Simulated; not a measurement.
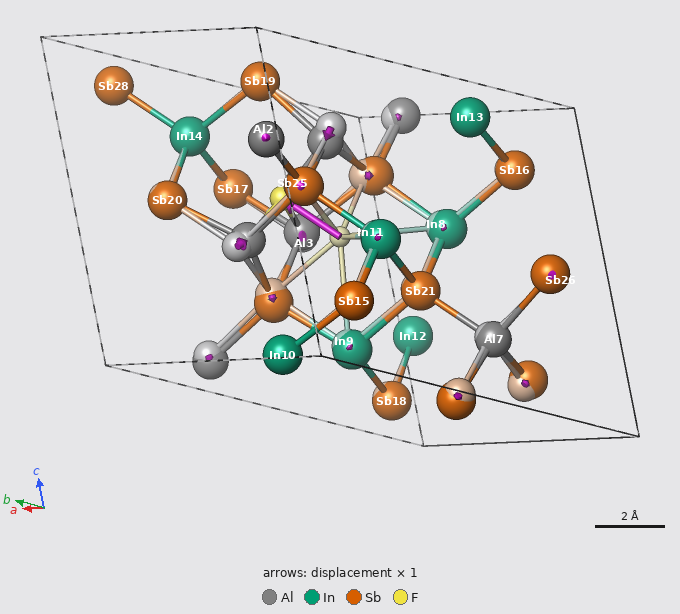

This is a relaxation of a defect cell of composition Al$_{7}$In$_{7}$Sb$_{14}$F. The starting structure is drawn faded, the final one solid; purple arrows show the displacements, at their true length.

A ball-and-stick model of the cell of the calculation (origin shifted), seen from a free direction.

Case: F interstitial, charge +0, atoms relaxed at the host's cell.

These are results of an electronic-structure code, DFT PBE, scalar-relativistic, plane waves, PAW, not measurements.

Input file:
```yaml
crystal:
  lattice:
    - [-6.8134043727, -1.3112402829, -7.4264500892]
    - [2.2711347909, 6.5562014145, -7.4264500893]
    - [4.5422695818, -5.2449611316, -7.4264500892]
  atoms:
    - { symbol: Al, position: [0.7139742235, 0.4282599378, 0.8568313664] }
    - { symbol: Al, position: [0.8568313664, 0.7139742235, 0.4282599378] }
    - { symbol: Al, position: [0.5711170807, 0.1425456521, 0.285402795], spin: 0.091 }
    - { symbol: Al, position: [0.4282599378, 0.8568313664, 0.7139742235] }
    - { symbol: Al, position: [0.1425456521, 0.285402795, 0.5711170807], spin: 0.091 }
    - { symbol: Al, position: [0.285402795, 0.5711170807, 0.1425456521], spin: 0.091 }
    - { symbol: Al, position: [0.9996885093, 0.9996885093, 0.9996885093] }
    - { symbol: In, position: [0.2148993377, 0.929185052, 0.3577564805], spin: 0.091 }
    - { symbol: In, position: [0.3577564805, 0.2148993377, 0.929185052], spin: 0.091 }
    - { symbol: In, position: [0.0720421948, 0.6434707662, 0.7863279091] }
    - { symbol: In, position: [0.929185052, 0.3577564805, 0.2148993377], spin: 0.091 }
    - { symbol: In, position: [0.6434707662, 0.7863279091, 0.0720421948] }
    - { symbol: In, position: [0.7863279091, 0.0720421948, 0.6434707662] }
    - { symbol: In, position: [0.5006136234, 0.5006136234, 0.5006136234] }
    - { symbol: Sb, position: [0.8346691973, 0.5489549116, 0.9775263402] }
    - { symbol: Sb, position: [0.9775263402, 0.8346691973, 0.5489549116] }
    - { symbol: Sb, position: [0.6918120545, 0.2632406259, 0.4060977687] }
    - { symbol: Sb, position: [0.5489549116, 0.9775263402, 0.8346691973] }
    - { symbol: Sb, position: [0.2632406259, 0.4060977687, 0.6918120545] }
    - { symbol: Sb, position: [0.4060977687, 0.6918120545, 0.2632406259] }
    - { symbol: Sb, position: [0.120383483, 0.120383483, 0.120383483], spin: 0.091 }
    - { symbol: Sb, position: [0.3436000986, 0.0578858129, 0.4864572415], spin: 0.091 }
    - { symbol: Sb, position: [0.4864572415, 0.3436000986, 0.0578858129], spin: 0.091 }
    - { symbol: Sb, position: [0.2007429558, 0.7721715272, 0.9150286701] }
    - { symbol: Sb, position: [0.0578858129, 0.4864572415, 0.3436000986], spin: 0.091 }
    - { symbol: Sb, position: [0.7721715272, 0.9150286701, 0.2007429558] }
    - { symbol: Sb, position: [0.9150286701, 0.2007429558, 0.7721715272] }
    - { symbol: Sb, position: [0.6293143843, 0.6293143843, 0.6293143843] }
    - { symbol: F, position: [0.25, 0.25, 0.25], spin: 0.091 }
  host:
    lattice:
      - [2.2711347909, 1.3112402829, 7.4264500892]
      - [-2.2711347909, 1.3112402829, 7.4264500892]
      - [0.0, -2.6224805658, 7.4264500892]
    atoms:
      - { symbol: Al, position: [0.0003114907, 0.0003114907, 0.0003114907] }
      - { symbol: In, position: [0.4993863766, 0.4993863766, 0.4993863766] }
      - { symbol: Sb, position: [0.879616517, 0.879616517, 0.879616517] }
      - { symbol: Sb, position: [0.3706856157, 0.3706856157, 0.3706856157] }
basis:
  ecutwfc: 420
  xc_grid: 2
kpoints:
  mp_grid: { grid: [2, 2, 2], shift: [0.5, 0.5, 0.5] }
hamiltonian:
  xc: pbe
scf:
  occupations: { method: gaussian, width: 0.02 }
output:
  forces: true
  stress: false
  eigenvalues: true
  populations: true
  charged_corrections: { defect_position: [0.25, 0.25, 0.25] }
  write_density: true
  write_potential: true
  elf: true
  volumetric_format: npy
magnetization:
  spin_polarized: true
relax:
  adjacent_minimum: "off"
  f_tol: 0.025
  max_steps: 45
```

Command:
```bash
dft run input.yaml --threads 4 --pin off --max-ram 10240MiB --backend cpu --events-out ev --progress --plain --runs-dir out
```

### What did the optimiser do to the structure, and how much energy did it gain?

The largest move is that of F29, 2.15 Å along [1 1 1]. Largest moves by element: F 2.15 Å, Al 0.45 Å, Sb 0.25 Å, In 0.15 Å. The lattice vectors keep their values. Some distances before and after: In11–F29 3.205 → 4.917 Å, Al3–F29 3.209 → 2.207 Å, Sb22–F29 2.815 → 3.091 Å, Al3–Sb26 2.749 → 2.968 Å. Among the angles between lasting bonds that change: Al3–Sb22–Al5 111.4° → 87.8°, Sb22–Al3–Sb23 111.4° → 126.2°, Sb23–Al3–Sb26 111.4° → 99.6°. Over 14 accepted moves (16 points after the start) the energy falls by 1.081 eV per cell of the calculation. Largest force component: 0.34 eV/Å at the start, 0.0049 eV/Å at the end. The line search rejected the trial steps at points 1, 15 of the run, counted from 0. The program noted that the starting moments weren't kept.

The PBE relaxation behind this (29 atoms in its input) needed 13 min on 4 threads of Arm Neoverse V2, with a peak memory of 3.5 GiB. The machine was shared, and the program was a development build.
